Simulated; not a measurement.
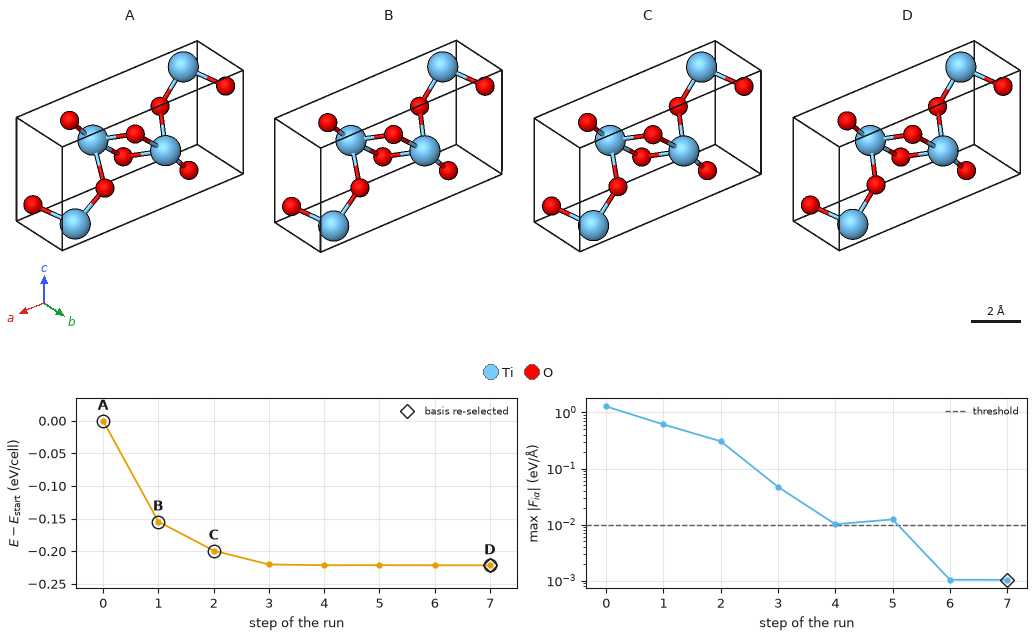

Frames of a relaxation of solid TiO₂ (set up in P1), marked on the history of the run. The picture is a ball-and-stick view of the cell of the calculation, seen from a free direction.

The calculation used an electronic-structure code, DFT PBE, scalar-relativistic, plane waves, PAW. (plane-wave cutoff 420 eV; k-point mesh 4 × 8 × 4; occupations gaussian; smearing width 0.05 eV; no spin polarisation; cell and atoms relaxed; force threshold 0.01 eV/Å; at most 80 steps)

### Describe the path.

The atom that moves furthest relative to the cell is an O atom (0.27 Å roughly along [1 −3 1]). By element the largest moves are O 0.27 Å, Ti 0.03 Å. The drawn cell changes at constant volume: a 9.520 → 9.522 Å (0.0 %), b unchanged at 2.976 Å, c unchanged at 4.970 Å. Among the contacts that change: O–Ti 2.223 → 2.044 Å, O–Ti 1.890 → 2.044 Å, O–Ti 1.904 → 1.875 Å. Among the angles between lasting bonds that change: Ti–O–Ti 121.2° → 133.3°, Ti–O–Ti 143.1° → 133.3°, O–Ti–O 105.4° → 96.3°. The space group (tolerance 0.01 Å) goes from P1 (No. 1) to Pnma (No. 62). The energy falls by 0.221 eV per cell of the calculation in 6 accepted moves (7 points after the start). Largest force component: 1.3 eV/Å at the start, 0.001 eV/Å at the end. The pressure goes from 0.41 to 0.00 GPa. The SCF was repeated once at an unchanged geometry on a basis and grid sized afresh for the cell, which shifted the energy by 0.1 meV per cell of the calculation at most. Energy changes below include the shifts from bases selected anew. From step 0 to 1: an O atom moves most (0.15 Å), volume +0.6 %, energy −0.154 eV per cell of the calculation. From step 1 to 2: an O atom moves most (0.06 Å), volume −0.3 %, energy −44.5 meV per cell of the calculation. From step 2 to 7: an O atom moves most (0.07 Å), volume −0.3 %, energy −22.5 meV per cell of the calculation.

| step | E − E(0), meV/atom | largest force component, eV/Å | pressure, GPa | volume, Å³/atom | note |
| --- | --- | --- | --- | --- | --- |
| 0 | 0.00 | 1.2824 | 0.41 | 11.733 |  |
| 1 | -12.87 | 0.6106 | -0.30 | 11.799 |  |
| 2 | -16.58 | 0.3058 | -0.08 | 11.770 |  |
| 3 | -18.34 | 0.0469 | -0.14 | 11.751 |  |
| 4 | -18.44 | 0.0101 | 0.03 | 11.737 |  |
| 5 | -18.43 | 0.0124 | -0.03 | 11.739 |  |
| 6 | -18.45 | 0.0010 | 0.00 | 11.737 |  |
| 7 | -18.46 | 0.0010 | 0.00 | 11.737 | same geometry, new basis |

Timing: the PBE cell relaxation behind this (12 atoms in its input) took 4.8 min of wall time on 2 threads of Arm Neoverse V2, with a peak memory of 0.74 GiB. The command was `dft run input.yaml --threads 2 --pin off --max-ram 5120MiB --backend cpu --events-out ev --progress --plain --runs-dir out`. The host was shared with other jobs. The program was a development build.
